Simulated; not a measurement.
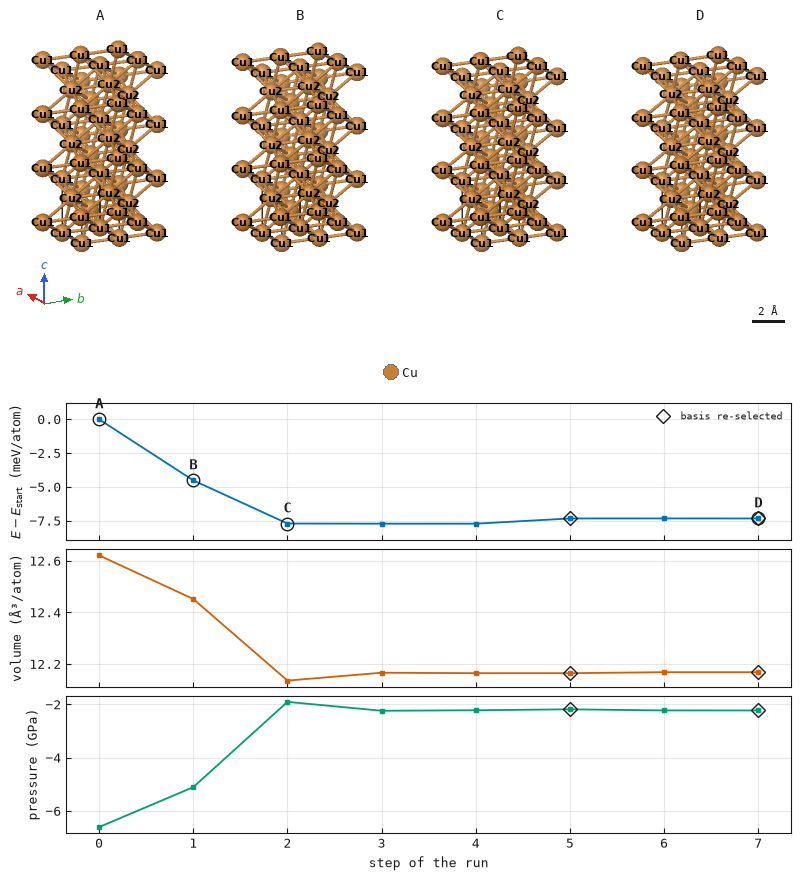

Frames of a relaxation of crystalline Cu (set up in I4/mmm), marked on the history of the run. The picture is a ball-and-stick view of the cell of the calculation, repeated 2 × 2 × 3 with one cell outlined, seen from a free direction.

Case: biaxial strain in the a-b plane of +4.0 %; c and atoms relaxed.

Theory: DFT PBE, scalar-relativistic, plane waves, PAW.

Input
```yaml
crystal:
  lattice:
    - [1.8874974613, 1.8874974613, 0.0]
    - [-1.8874974613, 1.8874974613, 0.0]
    - [0.0, 0.0, 3.5426875427]
  atoms:
    - { symbol: Cu, position: [0.0, 0.0, 0.0] }
    - { symbol: Cu, position: [0.5, 0.5, 0.5] }
basis:
  ecutwfc: 420
kpoints:
  mp_grid: { grid: [20, 20, 14] }
hamiltonian:
  xc: pbe
scf:
  occupations: { method: gaussian, width: 0.1 }
output:
  forces: true
  stress: true
  eigenvalues: true
relax:
  adjacent_minimum: "off"
  f_tol: 0.008
  max_steps: 40
  cell: { stress_tol: 0.015, fix: [a, b, gamma] }
```

Run as
```bash
dft run input.yaml --threads 1 --pin off --max-ram 2560MiB --backend cpu --events-out ev --progress --plain --runs-dir out
```

Q: What happens along the run?

A: Over 5 accepted moves (7 points after the start) the energy falls by 7.3 meV per atom. All forces vanish by symmetry, so only the cell relaxes. Pressure: −6.60 GPa at the start and −2.22 GPa at the end. At 2 points the geometry stayed and the basis and grid were re-selected for the new cell (energy shift of 0.4 meV per atom at most each time). No atom moves by more than 0.005 Å relative to the cell. The volume changes by −3.6 %, with a = b unchanged at 2.669 Å, c 3.543 → 3.416 Å (−3.6 %). Among the contacts that change: Cu1–Cu2 2.588 → 2.545 Å. The space group stays I4/mmm (No. 139). The run took 2.2 min on 1 thread of Arm Neoverse V1, with other jobs on the host, peak memory 0.53 GiB. Energy changes below include the shifts from bases selected anew. From step 0 to 1: volume −1.3 %, energy −4.5 meV per atom. From step 1 to 2: volume −2.5 %, energy −3.2 meV per atom. From step 2 to 7: volume +0.3 %, energy +0.4 meV per atom.

```
step  E − E(0), meV/atom  pressure, GPa  volume, Å³/atom                      note
   0                0.00          -6.60           12.621                          
   1               -4.51          -5.10           12.452                          
   2               -7.70          -1.90           12.136                          
   3               -7.71          -2.24           12.166                          
   4               -7.71          -2.22           12.165                          
   5               -7.33          -2.18           12.165  same geometry, new basis
   6               -7.33          -2.22           12.169                          
   7               -7.33          -2.22           12.169  same geometry, new basis
```
